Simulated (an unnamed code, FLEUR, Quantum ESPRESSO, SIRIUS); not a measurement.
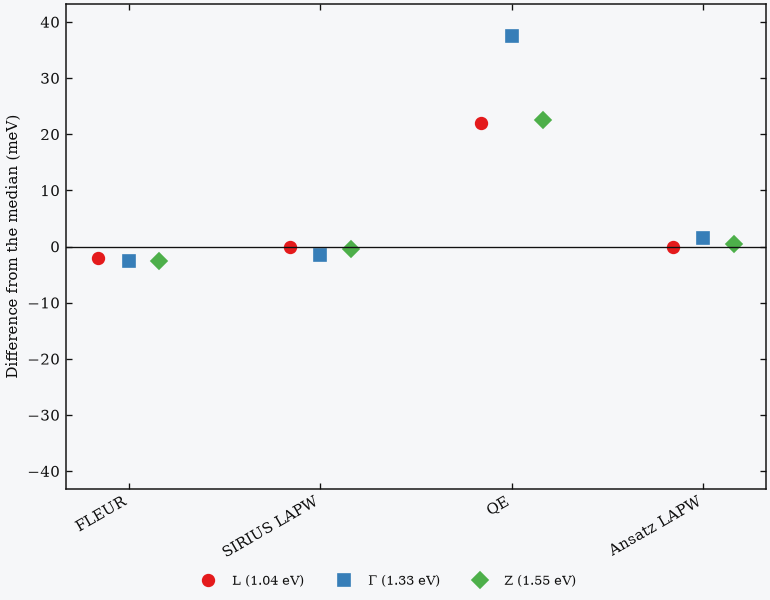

Lowest conduction level at each named k point, counted from the valence-band top at Z, for TaCuN2, space group R-3m, 4 atoms in the primitive cell; a = 3.136 Å, c = 17.438 Å (hexagonal axes). Four programs ran LDA (no spin polarisation, no spin-orbit coupling) on the same cell and 10×10×10 k mesh. The plot shows each result less the median of the plane-wave and all-electron runs, which the legend gives. In reduced coordinates of the cell that was run, L is (0.5, 0, 0) and Z is (0.5, 0.5, 0.5). The smallest gap over all k points computed is less than these values: 0.83 eV in FLEUR.

What spread should one expect between these programs?

The plane-wave and all-electron programs (FLEUR, Quantum ESPRESSO, SIRIUS LAPW and unnamed-code LAPW) agree within 41 meV at these points.

| program | kind | valence electrons | L (eV) | Γ (eV) | Z (eV) |
| --- | --- | --- | --- | --- | --- |
| FLEUR | all-electron | – | 1.037 | 1.324 | 1.545 |
| SIRIUS LAPW | all-electron | – | 1.039 | 1.325 | 1.547 |
| Quantum ESPRESSO | plane waves | 42 | 1.061 | 1.364 | 1.570 |
| unnamed-code LAPW | all-electron | – | 1.039 | 1.328 | 1.548 |

Settings. all-electron, Fermi-Dirac smearing of 0.05 eV (FLEUR MaX-R8.1 (later development tree)). all-electron FP-LAPW, Fermi-Dirac smearing of 0.05 eV (SIRIUS 7.12.0). GBRV 1.5 LDA, 762 eV cutoff, Fermi-Dirac smearing of 0.05 eV (Quantum ESPRESSO 7.5). all-electron LAPW, Fermi-Dirac smearing of 0.05 eV (unnamed code).

Spin-orbit coupling is left out, which matters for Ta. LDA, GGA and most meta-GGA functionals understate gaps.

Wall-clock times with 4 atoms in the input: LDA band structure in the unnamed code, 44 s on 2 threads. The hosts were shared with other jobs. The unnamed code was a development build.
